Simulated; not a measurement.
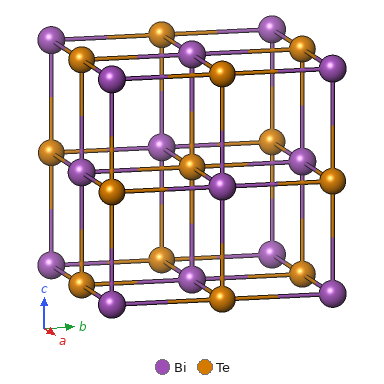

System: BiTe, space group Fm-3m (No. 225). The picture shows the cell.

The given structure:
```
CELL_PARAMETERS angstrom
6.50239 0.00000 0.00000
0.00000 -6.50239 0.00000
0.00000 0.00000 -6.50239
ATOMIC_POSITIONS crystal
Bi 0.00000 0.00000 0.00000
Bi 0.50000 0.50000 0.00000
Bi 0.50000 0.00000 0.50000
Bi 0.00000 0.50000 0.50000
Te 0.50000 0.00000 0.00000
Te 0.00000 0.50000 0.00000
Te 0.00000 0.00000 0.50000
Te 0.50000 0.50000 0.50000
```

Method: one atom of a crystal moved along a line, all else fixed, by plane-wave density functional theory with PAW datasets, free energies less that of the undisturbed cell; scalar-relativistic. Level: PBE, no spin polarisation.

- wave cutoff: 420 eV
- k mesh: 10×10×10
- occupations: Gaussian
- smearing width: 0.15 eV
- k shift: (0, 0, 0) (mesh steps)
- start: relaxed
- moved atom: 5
- direction: (0.7071, −0.7071, 0) (Cartesian unit vector)

What does the calculation give for the energy change against displacement? The displacement takes the values −0.60, −0.30, 0.00, 0.45 Å.

The energy rises on both sides of the starting structure, which is therefore the lowest of these points. The energy change is 0.2941 eV/cell at displacement −0.60 Å and 0.1289 eV/cell at 0.45 Å; the lowest computed point is at displacement 0.00 Å (0.0000 eV/cell).

| displacement (Å) | energy change (eV/cell) |
| --- | --- |
| −0.60 | 0.2941 |
| −0.30 | 0.0442 |
| 0.00 | 0.0000 |
| 0.45 | 0.1289 |

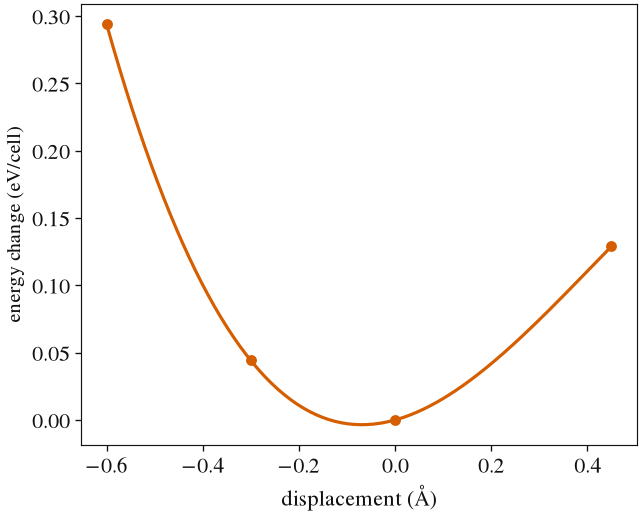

Cost: 4 of the runs behind this (PBE single point; inputs of 8 atoms) took 41 s to 2.8 min of wall time each, on one thread of Intel Xeon 6975P-C (Granite Rapids). Launch command: `dft run input.yaml --threads 1 --pin off --max-ram 2560MiB --backend cpu --events-out ev --progress --plain --runs-dir out`. The hosts were shared with other jobs. The program was a development build.
